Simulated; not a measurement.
**Geometry relaxation of Ru2Si3 (part 3 of 3)**

Continued. System: Ru2Si3 (P-4c2, 20 atoms in the cell). Method: DFT, PBE, plane waves, PAW, no spin polarisation; cutoff 420 eV, 4×4×4 k-mesh, Fermi–Dirac smearing of 0.02 eV. The structure derives from a Materials Project entry.

Geometry of the input (Å; fractional positions):
```
5.5704  0.0000  0.0000
0.0000  5.5704  0.0000
0.0000  0.0000  8.8650
Si 0.8288  0.8288  0.7500
Si 0.8288  0.1712  0.2500
Si 0.1712  0.8288  0.2500
Si 0.1712  0.1712  0.7500
Si 0.2036  0.6442  0.5931
Si 0.7964  0.3558  0.5931
Si 0.6442  0.7964  0.4069
Si 0.3558  0.2036  0.4069
Si 0.2036  0.3558  0.0931
Si 0.3558  0.7964  0.9069
Si 0.6442  0.2036  0.9069
Si 0.7964  0.6442  0.0931
Ru 0.0000  0.0000  0.5000
Ru 0.0000  0.0000  0.0000
Ru 0.5000  0.5000  0.7500
Ru 0.5000  0.5000  0.2500
Ru 0.0000  0.5000  0.8725
Ru 0.5000  0.0000  0.1275
Ru 0.5000  0.0000  0.6275
Ru 0.0000  0.5000  0.3725
```

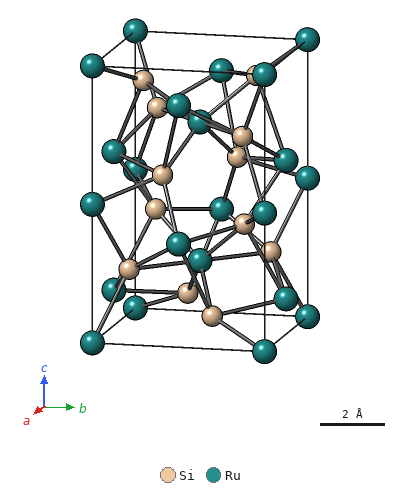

The geometry at step 5 of the log (ball-and-stick view of the cell of the calculation, seen slightly off an axis).

**Output, continued**
```
--- Relaxed structure (7 steps of the walk, 6 accepted, 1 SCFs on fresh bases) ---
  F+E_penalty+E_count = -54671.17062838 eV   max|allowed force component| = 3.874e-4 eV/Å   (the final SCF, on the basis selected at the relaxed cell)
  cell:  # Å, volume = 279.5246 Å³
    - [5.596142742498772, 0.0, 1.1547164805710522e-33]
    - [0.0, 5.596142742498772, 0.0]
    - [1.837658672003527e-33, 0.0, 8.925702791988282]
  atoms:
    - { symbol: Si, position: [0.8294397183732691, 0.8294397183732691, 0.7499999999999999] }
    - { symbol: Si, position: [0.8294397183732691, 0.17056028162673115, 0.25] }
    - { symbol: Si, position: [0.17056028162673115, 0.8294397183732691, 0.25] }
    - { symbol: Si, position: [0.17056028162673115, 0.17056028162673115, 0.7499999999999999] }
    - { symbol: Si, position: [0.20705518095344905, 0.6446160974626013, 0.5907212631622805] }
    - { symbol: Si, position: [0.7929448190465511, 0.3553839025373988, 0.5907212631622805] }
    - { symbol: Si, position: [0.6446160974626013, 0.7929448190465511, 0.40927873683771954] }
    - { symbol: Si, position: [0.3553839025373988, 0.20705518095344905, 0.40927873683771954] }
    - { symbol: Si, position: [0.20705518095344905, 0.3553839025373988, 0.09072126316228044] }
    - { symbol: Si, position: [0.3553839025373988, 0.7929448190465511, 0.9092787368377195] }
    - { symbol: Si, position: [0.6446160974626013, 0.20705518095344905, 0.9092787368377195] }
    - { symbol: Si, position: [0.7929448190465511, 0.6446160974626013, 0.09072126316228044] }
    - { symbol: Ru, position: [-7.785409221515521e-21, 7.785409221515142e-21, 0.5] }
    - { symbol: Ru, position: [-7.785409221515476e-21, 7.785409221515054e-21, -2.4460310483752548e-21] }
    - { symbol: Ru, position: [0.5, 0.5, 0.7499999999999999] }
    - { symbol: Ru, position: [0.5, 0.5, 0.25] }
    - { symbol: Ru, position: [-7.785409221515038e-21, 0.5, 0.8724840439081633] }
    - { symbol: Ru, position: [0.5, 7.785409221515107e-21, 0.12751595609183677] }
    - { symbol: Ru, position: [0.5, 7.785409221515133e-21, 0.6275159560918367] }
    - { symbol: Ru, position: [-7.785409221515033e-21, 0.5, 0.37248404390816325] }
```

**File rho_z.tsv**
```
# z_ang	rho[e/angstrom^3]
# format = dft-planar-average/11
# lattice	5.596142742	0.000000000	0.000000000
# lattice	0.000000000	5.596142742	0.000000000
# lattice	0.000000000	0.000000000	8.925702792
# sites	20
# site	14	4.641663060	4.641663060	6.694277094
# site	14	4.641663060	0.954479682	2.231425698
# site	14	0.954479682	4.641663060	2.231425698
# site	14	0.954479682	0.954479682	6.694277094
# site	14	1.158710348	3.607363696	5.272602428
# site	14	4.437432394	1.988779047	5.272602428
# site	14	3.607363696	4.437432394	3.653100364
# site	14	1.988779047	1.158710348	3.653100364
# site	14	1.158710348	1.988779047	0.809751032
# site	14	1.988779047	4.437432394	8.115951760
# site	14	3.607363696	1.158710348	8.115951760
# site	14	4.437432394	3.607363696	0.809751032
# site	44	-0.000000000	0.000000000	4.462851396
# site	44	-0.000000000	0.000000000	-0.000000000
# site	44	2.798071371	2.798071371	6.694277094
# site	44	2.798071371	2.798071371	2.231425698
# site	44	-0.000000000	2.798071371	7.787533267
# site	44	2.798071371	0.000000000	1.138169525
# site	44	2.798071371	0.000000000	5.601020921
# site	44	-0.000000000	2.798071371	3.324681871
0.000000	6.802744e-1
0.148762	6.615827e-1
0.297523	6.129583e-1
0.446285	5.616767e-1
0.595047	5.426800e-1
0.743809	5.693997e-1
0.892570	6.226143e-1
1.041332	6.686545e-1
1.190094	6.871951e-1
1.338855	6.744306e-1
1.487617	6.410284e-1
1.636379	6.121850e-1
1.785141	6.099635e-1
1.933902	6.347961e-1
2.082664	6.657272e-1
2.231426	6.791572e-1
2.380187	6.657272e-1
2.528949	6.347961e-1
2.677711	6.099635e-1
2.826473	6.121850e-1
2.975234	6.410284e-1
3.123996	6.744306e-1
3.272758	6.871951e-1
3.421519	6.686545e-1
3.570281	6.226143e-1
3.719043	5.693997e-1
3.867805	5.426800e-1
4.016566	5.616767e-1
4.165328	6.129583e-1
4.314090	6.615827e-1
4.462851	6.802744e-1
4.611613	6.615827e-1
4.760375	6.129583e-1
4.909137	5.616767e-1
5.057898	5.426800e-1
5.206660	5.693997e-1
5.355422	6.226143e-1
5.504183	6.686545e-1
5.652945	6.871951e-1
5.801707	6.744306e-1
5.950469	6.410284e-1
6.099230	6.121850e-1
6.247992	6.099635e-1
6.396754	6.347961e-1
6.545515	6.657272e-1
6.694277	6.791572e-1
6.843039	6.657272e-1
6.991801	6.347961e-1
7.140562	6.099635e-1
7.289324	6.121850e-1
7.438086	6.410284e-1
7.586847	6.744306e-1
7.735609	6.871951e-1
7.884371	6.686545e-1
8.033133	6.226143e-1
8.181894	5.693997e-1
8.330656	5.426800e-1
8.479418	5.616767e-1
8.628179	6.129583e-1
8.776941	6.615827e-1
```

**File v_z.tsv**
```
# z_ang	v_es[eV]	v_tot[eV]
# format = dft-planar-average/11
# xc	pbe
# density_cutoff_ev	1680
# datasets	Si=:simpson_from_first_knot:soft	Ru=:simpson_from_first_knot:soft
# lattice	5.596142742	0.000000000	0.000000000
# lattice	0.000000000	5.596142742	0.000000000
# lattice	0.000000000	0.000000000	8.925702792
# sites	20
# site	14	4.641663060	4.641663060	6.694277094
# site	14	4.641663060	0.954479682	2.231425698
# site	14	0.954479682	4.641663060	2.231425698
# site	14	0.954479682	0.954479682	6.694277094
# site	14	1.158710348	3.607363696	5.272602428
# site	14	4.437432394	1.988779047	5.272602428
# site	14	3.607363696	4.437432394	3.653100364
# site	14	1.988779047	1.158710348	3.653100364
# site	14	1.158710348	1.988779047	0.809751032
# site	14	1.988779047	4.437432394	8.115951760
# site	14	3.607363696	1.158710348	8.115951760
# site	14	4.437432394	3.607363696	0.809751032
# site	44	-0.000000000	0.000000000	4.462851396
# site	44	-0.000000000	0.000000000	-0.000000000
# site	44	2.798071371	2.798071371	6.694277094
# site	44	2.798071371	2.798071371	2.231425698
# site	44	-0.000000000	2.798071371	7.787533267
# site	44	2.798071371	0.000000000	1.138169525
# site	44	2.798071371	0.000000000	5.601020921
# site	44	-0.000000000	2.798071371	3.324681871
0.000000	7.154441e0	-4.619833e0
0.148762	6.856157e0	-4.894489e0
0.297523	6.139230e0	-5.679569e0
0.446285	5.212986e0	-6.799295e0
0.595047	4.286977e0	-7.902048e0
0.743809	3.572725e0	-8.727552e0
0.892570	3.199307e0	-9.148297e0
1.041332	3.308040e0	-9.042644e0
1.190094	3.990764e0	-8.307053e0
1.338855	5.024934e0	-7.191449e0
1.487617	5.758714e0	-6.439508e0
1.636379	5.614904e0	-6.628120e0
1.785141	4.769050e0	-7.575049e0
1.933902	3.727899e0	-8.726644e0
2.082664	2.837235e0	-9.670237e0
2.231426	2.469164e0	-1.005551e1
2.380187	2.837235e0	-9.670237e0
2.528949	3.727899e0	-8.726644e0
2.677711	4.769050e0	-7.575049e0
2.826473	5.614904e0	-6.628120e0
2.975234	5.758714e0	-6.439508e0
3.123996	5.024934e0	-7.191449e0
3.272758	3.990764e0	-8.307053e0
3.421519	3.308040e0	-9.042644e0
3.570281	3.199307e0	-9.148297e0
3.719043	3.572725e0	-8.727552e0
3.867805	4.286977e0	-7.902048e0
4.016566	5.212986e0	-6.799295e0
4.165328	6.139230e0	-5.679569e0
4.314090	6.856157e0	-4.894489e0
4.462851	7.154441e0	-4.619833e0
4.611613	6.856157e0	-4.894489e0
4.760375	6.139230e0	-5.679569e0
4.909137	5.212986e0	-6.799295e0
5.057898	4.286977e0	-7.902048e0
5.206660	3.572725e0	-8.727552e0
5.355422	3.199307e0	-9.148297e0
5.504183	3.308040e0	-9.042644e0
5.652945	3.990764e0	-8.307053e0
5.801707	5.024934e0	-7.191449e0
5.950469	5.758714e0	-6.439508e0
6.099230	5.614904e0	-6.628120e0
6.247992	4.769050e0	-7.575049e0
6.396754	3.727899e0	-8.726644e0
6.545515	2.837235e0	-9.670237e0
6.694277	2.469164e0	-1.005551e1
6.843039	2.837235e0	-9.670237e0
6.991801	3.727899e0	-8.726644e0
7.140562	4.769050e0	-7.575049e0
7.289324	5.614904e0	-6.628120e0
7.438086	5.758714e0	-6.439508e0
7.586847	5.024934e0	-7.191449e0
7.735609	3.990764e0	-8.307053e0
7.884371	3.308040e0	-9.042644e0
8.033133	3.199307e0	-9.148297e0
8.181894	3.572725e0	-8.727552e0
8.330656	4.286977e0	-7.902048e0
8.479418	5.212986e0	-6.799295e0
8.628179	6.139230e0	-5.679569e0
8.776941	6.856157e0	-4.894489e0
```

**Trajectory as extended XYZ (Å, eV, eV/Å), 5 of the 8 frames kept, from step=1 to step=8**
```
20
Lattice="5.5704 0.0000 0.0000 0.0000 5.5704 0.0000 0.0000 0.0000 8.8650" Properties=species:S:1:pos:R:3:forces:R:3 step=1 energy=-54671.11249 pressure_GPa=3.37
Si    4.6167    4.6167    6.6487    0.0057   0.0057   0.0000
Si    4.6167    0.9538    2.2162    0.0057  -0.0057   0.0000
Si    0.9538    4.6167    2.2162   -0.0057   0.0057   0.0000
Si    0.9538    0.9538    6.6487   -0.0057  -0.0057   0.0000
Si    1.1342    3.5886    5.2578    0.0725  -0.0341  -0.0847
Si    4.4363    1.9818    5.2578   -0.0725   0.0341  -0.0847
Si    3.5886    4.4363    3.6072   -0.0341  -0.0725   0.0847
Si    1.9818    1.1342    3.6072    0.0341   0.0725   0.0847
Si    1.1342    1.9818    0.8253    0.0725   0.0341  -0.0847
Si    1.9818    4.4363    8.0397    0.0341  -0.0725   0.0847
Si    3.5886    1.1342    8.0397   -0.0341   0.0725   0.0847
Si    4.4363    3.5886    0.8253   -0.0725  -0.0341  -0.0847
Ru    0.0000    0.0000    4.4325    0.0000   0.0000   0.0000
Ru    0.0000    0.0000    0.0000    0.0000   0.0000   0.0000
Ru    2.7852    2.7852    6.6487    0.0000   0.0000   0.0000
Ru    2.7852    2.7852    2.2162    0.0000   0.0000   0.0000
Ru    0.0000    2.7852    7.7350    0.0000   0.0000  -0.0417
Ru    2.7852    0.0000    1.1300    0.0000   0.0000   0.0417
Ru    2.7852    0.0000    5.5625    0.0000   0.0000   0.0417
Ru    0.0000    2.7852    3.3025    0.0000   0.0000  -0.0417
20
Lattice="5.5984 0.0000 0.0000 0.0000 5.5984 0.0000 0.0000 0.0000 8.9192" Properties=species:S:1:pos:R:3:forces:R:3 step=3 energy=-54671.16761 pressure_GPa=-0.07
Si    4.6417    4.6417    6.6894    0.0131   0.0131   0.0000
Si    4.6417    0.9567    2.2298    0.0131  -0.0131   0.0000
Si    0.9567    4.6417    2.2298   -0.0131   0.0131   0.0000
Si    0.9567    0.9567    6.6894   -0.0131  -0.0131   0.0000
Si    1.1527    3.6062    5.2739    0.0196   0.0157  -0.0196
Si    4.4457    1.9921    5.2739   -0.0196  -0.0157  -0.0196
Si    3.6062    4.4457    3.6452    0.0157  -0.0196   0.0196
Si    1.9921    1.1527    3.6452   -0.0157   0.0196   0.0196
Si    1.1527    1.9921    0.8143    0.0196  -0.0157  -0.0196
Si    1.9921    4.4457    8.1048   -0.0157  -0.0196   0.0196
Si    3.6062    1.1527    8.1048    0.0157   0.0196   0.0196
Si    4.4457    3.6062    0.8143   -0.0196   0.0157  -0.0196
Ru    0.0000    0.0000    4.4596    0.0000   0.0000   0.0000
Ru    0.0000    0.0000    0.0000    0.0000   0.0000   0.0000
Ru    2.7992    2.7992    6.6894    0.0000   0.0000   0.0000
Ru    2.7992    2.7992    2.2298    0.0000   0.0000   0.0000
Ru    0.0000    2.7992    7.7776    0.0000   0.0000   0.0468
Ru    2.7992    0.0000    1.1416    0.0000   0.0000  -0.0468
Ru    2.7992    0.0000    5.6012    0.0000   0.0000  -0.0468
Ru    0.0000    2.7992    3.3180    0.0000   0.0000   0.0468
20
Lattice="5.5966 0.0000 0.0000 0.0000 5.5966 0.0000 0.0000 0.0000 8.9238" Properties=species:S:1:pos:R:3:forces:R:3 step=5 energy=-54671.16906 pressure_GPa=-0.01
Si    4.6415    4.6415    6.6928    0.0034   0.0034   0.0000
Si    4.6415    0.9551    2.2309    0.0034  -0.0034   0.0000
Si    0.9551    4.6415    2.2309   -0.0034   0.0034   0.0000
Si    0.9551    0.9551    6.6928   -0.0034  -0.0034   0.0000
Si    1.1567    3.6066    5.2731    0.0085   0.0063  -0.0041
Si    4.4399    1.9900    5.2731   -0.0085  -0.0063  -0.0041
Si    3.6066    4.4399    3.6507    0.0063  -0.0085   0.0041
Si    1.9900    1.1567    3.6507   -0.0063   0.0085   0.0041
Si    1.1567    1.9900    0.8112    0.0085  -0.0063  -0.0041
Si    1.9900    4.4399    8.1126   -0.0063  -0.0085   0.0041
Si    3.6066    1.1567    8.1126    0.0063   0.0085   0.0041
Si    4.4399    3.6066    0.8112   -0.0085   0.0063  -0.0041
Ru    0.0000    0.0000    4.4619    0.0000   0.0000   0.0000
Ru    0.0000    0.0000    0.0000    0.0000   0.0000   0.0000
Ru    2.7983    2.7983    6.6928    0.0000   0.0000   0.0000
Ru    2.7983    2.7983    2.2309    0.0000   0.0000   0.0000
Ru    0.0000    2.7983    7.7850    0.0000   0.0000   0.0063
Ru    2.7983    0.0000    1.1387    0.0000   0.0000  -0.0063
Ru    2.7983    0.0000    5.6006    0.0000   0.0000  -0.0063
Ru    0.0000    2.7983    3.3232    0.0000   0.0000   0.0063
20
Lattice="5.5963 0.0000 0.0000 0.0000 5.5963 0.0000 0.0000 0.0000 8.9249" Properties=species:S:1:pos:R:3:forces:R:3 step=6 energy=-54671.16918 pressure_GPa=0.01
Si    4.6418    4.6418    6.6937    0.0017   0.0017   0.0000
Si    4.6418    0.9546    2.2312    0.0017  -0.0017   0.0000
Si    0.9546    4.6418    2.2312   -0.0017   0.0017   0.0000
Si    0.9546    0.9546    6.6937   -0.0017  -0.0017   0.0000
Si    1.1593    3.6079    5.2720   -0.0064  -0.0016  -0.0034
Si    4.4371    1.9885    5.2720    0.0064   0.0016  -0.0034
Si    3.6079    4.4371    3.6528   -0.0016   0.0064   0.0034
Si    1.9885    1.1593    3.6528    0.0016  -0.0064   0.0034
Si    1.1593    1.9885    0.8096   -0.0064   0.0016  -0.0034
Si    1.9885    4.4371    8.1153    0.0016   0.0064   0.0034
Si    3.6079    1.1593    8.1153   -0.0016  -0.0064   0.0034
Si    4.4371    3.6079    0.8096    0.0064  -0.0016  -0.0034
Ru    0.0000    0.0000    4.4624    0.0000   0.0000   0.0000
Ru    0.0000    0.0000    0.0000    0.0000   0.0000   0.0000
Ru    2.7982    2.7982    6.6937    0.0000   0.0000   0.0000
Ru    2.7982    2.7982    2.2312    0.0000   0.0000   0.0000
Ru    0.0000    2.7982    7.7866    0.0000   0.0000   0.0055
Ru    2.7982    0.0000    1.1383    0.0000   0.0000  -0.0055
Ru    2.7982    0.0000    5.6007    0.0000   0.0000  -0.0055
Ru    0.0000    2.7982    3.3241    0.0000   0.0000   0.0055
20
Lattice="5.5961 0.0000 0.0000 0.0000 5.5961 0.0000 0.0000 0.0000 8.9257" Properties=species:S:1:pos:R:3:forces:R:3 step=8 energy=-54671.17063 pressure_GPa=-0.00
Si    4.6417    4.6417    6.6943   -0.0002  -0.0002   0.0000
Si    4.6417    0.9545    2.2314   -0.0002   0.0002   0.0000
Si    0.9545    4.6417    2.2314    0.0002  -0.0002   0.0000
Si    0.9545    0.9545    6.6943    0.0002   0.0002   0.0000
Si    1.1587    3.6074    5.2726    0.0002  -0.0004   0.0001
Si    4.4374    1.9888    5.2726   -0.0002   0.0004   0.0001
Si    3.6074    4.4374    3.6531   -0.0004  -0.0002  -0.0001
Si    1.9888    1.1587    3.6531    0.0004   0.0002  -0.0001
Si    1.1587    1.9888    0.8098    0.0002   0.0004   0.0001
Si    1.9888    4.4374    8.1160    0.0004  -0.0002  -0.0001
Si    3.6074    1.1587    8.1160   -0.0004   0.0002  -0.0001
Si    4.4374    3.6074    0.8098   -0.0002  -0.0004   0.0001
Ru    0.0000    0.0000    4.4629    0.0000   0.0000   0.0000
Ru    0.0000    0.0000    0.0000    0.0000   0.0000   0.0000
Ru    2.7981    2.7981    6.6943    0.0000   0.0000   0.0000
Ru    2.7981    2.7981    2.2314    0.0000   0.0000   0.0000
Ru    0.0000    2.7981    7.7875    0.0000   0.0000   0.0002
Ru    2.7981    0.0000    1.1382    0.0000   0.0000  -0.0002
Ru    2.7981    0.0000    5.6010    0.0000   0.0000  -0.0002
Ru    0.0000    2.7981    3.3247    0.0000   0.0000   0.0002
```

**Key numbers**

| quantity | value |
| --- | --- |
| outcome | converged |
| space group (tolerance 0.01 Å) | P-4c2 (116) |
| electrons treated | 176 |
| free energy | −54671.1706 eV |
| Fermi energy | 15.643 eV |
| band gap | 0.38 eV |
| pressure | 0.00 GPa |
| final volume | 279.52 Å³ |
| largest force (length of the vector) at the end | under 0.001 eV/Å |
| final cell | a = 5.596 Å, b = 5.596 Å, c = 8.926 Å, α = 90.00°, β = 90.00°, γ = 90.00° |
| hardware | 1 × NVIDIA H100 80GB HBM3, 2 threads of AMD EPYC (Zen 3), 288 GiB of memory available, shared host |
| wall time | 21 s (CPU time 36 s) |
| peak memory | 1.3 GiB |
